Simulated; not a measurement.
**CHF3 (trifluoromethane): CAM-B3LYP/STO-3G**

Aim: the energy change on altering one bond length of CHF3 (trifluoromethane) at CAM-B3LYP/STO-3G, from 2 runs. 

The results are computed with an electronic-structure code.

55 further runs of the same task are left out: 7 that didn't finish, 48 set aside as unsound or not needed.

**What is known from experiment.**

Trifluoromethane (CHF₃), free molecule: measured properties

The values refer to the CHF₃ molecule in the gas, except for one set of distances and angles taken in the dense fluid. The rotational constant perpendicular to the symmetry axis is 10348.74 MHz, from a compilation of rotational spectroscopy [11]. Reference works give the electric dipole moment as 1.651 D [10], 1.65 D [9] and 5.51 × 10⁻³⁰ C m [8], which are the same value within rounding.

For the geometry, an earlier gas-phase electron diffraction experiment, quoted in a later paper, gave C–F = 1.3284 ± 0.0031 Å, H–C = 1.091 ± 0.014 Å and an F–C–F angle of 108.58 ± 0.44° [6]. A compiled value of that angle is 108.6° [7].

The later paper itself combined neutron and hard X-ray diffraction on the fluid around its critical point, at tens of bar and between about 25 and 60 °C. It found C–F = 1.327 Å and H–C = 1.088 Å, with nonbonded distances of 2.153 Å for F···F and 1.995 Å for H···F [6]. Both bond lengths agree with the electron diffraction results within the uncertainties of the latter. The angles in the fluid, F–C–F = 108.4° and H–C–F = 111.0°, were not refined directly but derived from the maxima of the distance distributions [6]. The H–C–F angle is about half a degree wider than exact threefold symmetry would allow with that F–C–F angle, so the two are better not imposed together on a rigid model.

The compiled first ionisation energy is 13.86 eV [1]. X-ray photoelectron spectroscopy of the free molecule gives core-level binding energies of 299.1 ± 0.2 eV for C 1s, from work of 1970, and 694.1 ± 0.2 eV for F 1s [5]. The mean static polarisability, obtained from the dielectric constant, is 3.97 × 10⁻⁴⁰ C² m² J⁻¹ [8]; it includes the vibrational (atomic) contribution and is therefore larger than a purely electronic polarisability.

Two compiled standard enthalpies of formation of the gas, −697.51 kJ/mol [2] and −695.4 kJ/mol [4], differ by 2.1 kJ/mol. The CF₃ deformation ν₃ is listed at 697 cm⁻¹ [12], an old value but close to the modern one of roughly 700 cm⁻¹.

The remaining values are doubtful. An older compiled heat of formation, −164.5 kcal/mol [3], is some 7 to 9 kJ/mol less negative than the two above. The atomisation enthalpy from the same work, 444.6 kcal/mol [3], is tied to that heat of formation and is therefore likely to be about 2 kcal/mol too small. Zero-point energy, roughly 16 kcal/mol in this molecule, also lowers the atomisation enthalpy relative to a static electronic calculation. The C–F stretching mode ν₂ is listed at 1117 cm⁻¹ [12], an old value well below the modern one of roughly 1140 cm⁻¹, and is a poor reference for a computed frequency.

Sources

[1] a printed reference work, on gas-phase proton affinities and ionisation energies
[2] a printed reference work, on standard thermodynamic data of inorganic and organic substances
[3] a printed reference work, on atomization energies and formation heats of organic molecules
[4] a printed reference work, on standard thermodynamic properties of carbon compounds
[5] a printed reference work, on core-level binding energies of small gas molecules
[6] "The structure of fluid trifluoromethane and methylfluoride" (2000, arXiv:cond-mat/0006157)
[7] a printed reference work, on bond angles and electron pair repulsion in molecules
[8] a printed reference work, on molecular polarisabilities and hyperpolarisabilities of small molecules
[9] a printed reference work, on gas-phase electric dipole moments of small molecules
[10] a printed reference work, on electric dipole moments of small molecules
[11] a printed reference work, on rotational energy levels of symmetric rotor molecules
[12] a printed reference work, on photoelectron spectra of fluoromethanes and halogenated ethane

The runs below aren't set against these values.

## (1) The molecule

The species is CHF3 (5 atoms), meant as a singlet with charge 0. SMILES: `FC(F)F`. The coordinates come from a GFN2-xTB relaxation.

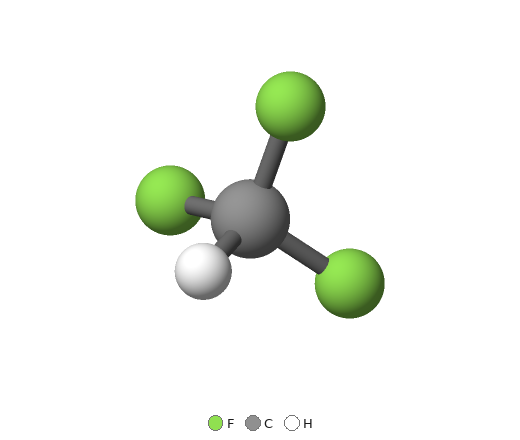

The structure, seen from a chosen angle (fluorine green, carbon grey, hydrogen white).

## (2) The energy at CAM-B3LYP/STO-3G

input.yaml

```yaml
crystal:
  periodic: [false, false, false]
  atoms:
    - {symbol: F, position_ang: [-0.667670, -0.332390, 1.075060]}
    - {symbol: C, position_ang: [0.018950, 0.054610, 0.006800]}
    - {symbol: F, position_ang: [1.042420, -0.774930, -0.157420]}
    - {symbol: F, position_ang: [-0.771270, -0.038770, -1.056390]}
    - {symbol: H, position_ang: [0.377570, 1.091490, 0.131950]}
basis:
  gaussian: {orbitals: STO-3G}
hamiltonian: {xc: {name: CAM-B3LYP}}
accuracy: high
```

On the command line:

```bash
$ dft run input.yaml --threads 1 --pin off --max-ram 2610MiB --events-out events.jsonl --progress --plain --runs-dir runs
```

What it wrote:

```text
Warning: RAYON_NUM_THREADS=1 ignored (pool sized by the plan → 1); use --threads N
Functional definition: CAM-B3LYP
  name "CAM-B3LYP"
  parameter alpha = 0.19
  parameter beta = 0.46
  parameter omega = 0.33/bohr
  parameter ac = 0.81
  exchange = (1 - alpha - beta)*b88_x + beta*b88_x_sr(omega) + alpha*exact_x + beta*exact_x_lr(omega)
  correlation = (1 - ac)*vwn5_c + ac*lyp_c
395 factors; integrals over basis functions are off by at most 3.5e-8 eV
158 factors; integrals over basis functions are off by at most 6.7e-10 eV
mean field evaluation 1: about -9065.1524 eV, gradient 3.2e1 eV
mean field evaluation 2: about -9066.9310 eV, gradient 2.3e1 eV
mean field evaluation 4: about -9068.2978 eV, gradient 4.8e-2 eV
mean field evaluation 8: about -9068.3010 eV, gradient 6.0e-4 eV
mean field evaluation 16: about -9068.3010 eV, gradient 1.6e-8 eV
mean field -9068.30102074 eV, -333.2539157970 hartree, gradient 1.9e-8 eV, S^2 0.000000; 0 other end points of the search recorded, 0 dependent functions left out
reference -9068.30102948 eV, -333.2539161180 hartree; 17, 17 occupied and 4, 4 virtual orbitals, 395 factors
Total energy: -9068.30102948 eV, -333.2539161180 hartree
```

It took 1.4 s on 1 thread of Arm Neoverse V1, shared host; peak memory 0.098 GiB.

## (3) The distorted shape, same level

in.yaml

```yaml
crystal:
  periodic: [false, false, false]
  atoms:
    - {symbol: F, position_ang: [-0.839304, -0.429128, 1.342092]}
    - {symbol: C, position_ang: [0.018950, 0.054610, 0.006800]}
    - {symbol: F, position_ang: [1.042420, -0.774930, -0.157420]}
    - {symbol: F, position_ang: [-0.771270, -0.038770, -1.056390]}
    - {symbol: H, position_ang: [0.377570, 1.091490, 0.131950]}
basis:
  gaussian:
    orbitals: STO-3G
total_charge: 0
hamiltonian:
  xc: {name: CAM-B3LYP}
accuracy: high
```

On the command line:

```bash
$ dft run in.yaml --threads 1 --pin off --max-ram 2610MiB --events-out events.jsonl --progress --plain --runs-dir runs
```

What it wrote, shortened:

```text
Warning: RAYON_NUM_THREADS=1 ignored (pool sized by the plan → 1); use --threads N
[... 8 set-up lines as earlier in the session ...]
394 factors; integrals over basis functions are off by at most 5.4e-8 eV
162 factors; integrals over basis functions are off by at most 6.5e-10 eV
mean field evaluation 1: about -9063.2171 eV, gradient 3.5e1 eV
mean field evaluation 2: about -9063.0984 eV, gradient 3.9e1 eV
mean field evaluation 4: about -9067.5900 eV, gradient 1.1e0 eV
mean field evaluation 8: about -9067.5795 eV, gradient 3.7e-3 eV
mean field evaluation 16: about -9067.5795 eV, gradient 2.9e-7 eV
mean field -9067.57952378 eV, -333.2274012729 hartree, gradient 5.1e-8 eV, S^2 0.000000; 0 other end points of the search recorded, 0 dependent functions left out
reference -9067.57953262 eV, -333.2274015977 hartree; 17, 17 occupied and 4, 4 virtual orbitals, 394 factors
Total energy: -9067.57953262 eV, -333.2274015977 hartree
```

Wall time 1.6 s (1 thread of Arm Neoverse V1, shared host); peak memory 0.096 GiB.

## (4) What came out

Level: CAM-B3LYP/STO-3G.

| quantity | value |
| --- | --- |
| first shape: total energy | -333.25392 Eh |
| distorted shape: total energy | -333.22740 Eh |
| energy change with the F1–C2 bond stretched from 1.328 to 1.659 Å | 0.721 eV |

With the F1–C2 bond stretched from 1.328 to 1.659 Å the energy rises by 0.72 eV (16.6 kcal/mol). The first shape isn't relaxed at this level, so the change isn't measured from a minimum. The minimal basis adds a large error of its own.
